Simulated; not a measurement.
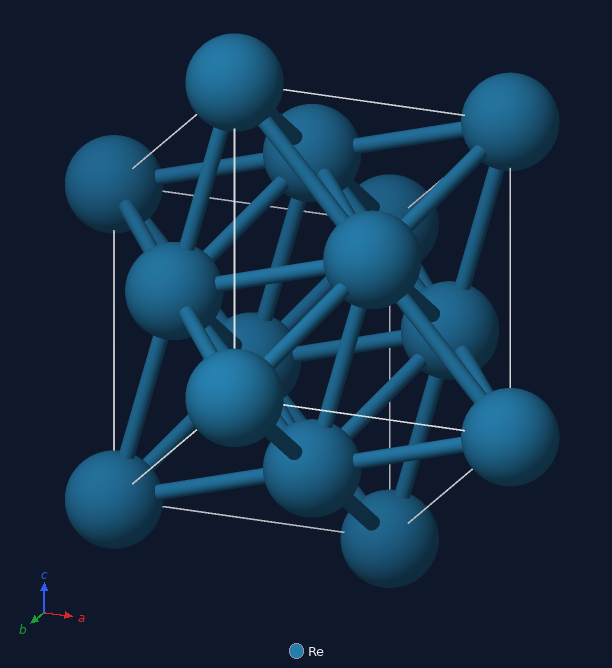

The image is a ball-and-stick drawing of a crystal, viewed from a general direction. The parallelepiped is the conventional unit cell. Cell: a = 3.713 Å, b = 3.950 Å, c = 4.187 Å, α = 90.00°, β = 90.00°, γ = 90.00°.

What is this?

The element is rhenium. The structure has Fmmm (No. 69) symmetry and a face-centred orthorhombic lattice. The cell holds four atoms. The neighbours of Re are twelve Re in a distorted cuboctahedral arrangement at about 2.7 to 2.9 Å. The bonds build a three-dimensional framework.

Origin of the cell: a structure as deposited in the Crystallography Open Database. The cell was then strained or its atoms displaced on purpose. The program was used for an electronic-structure calculation on it.

At this level of theory the run's own cell isn't at rest (stretched, at -13 GPa), so its distances can differ from those at equilibrium, the more so the softer the solid.

Cost: the r2SCAN single point behind this needed 40 s on one thread of Arm Neoverse V1, with a peak memory of 0.54 GiB. The host was shared, so the time is rough. The program was a development build.
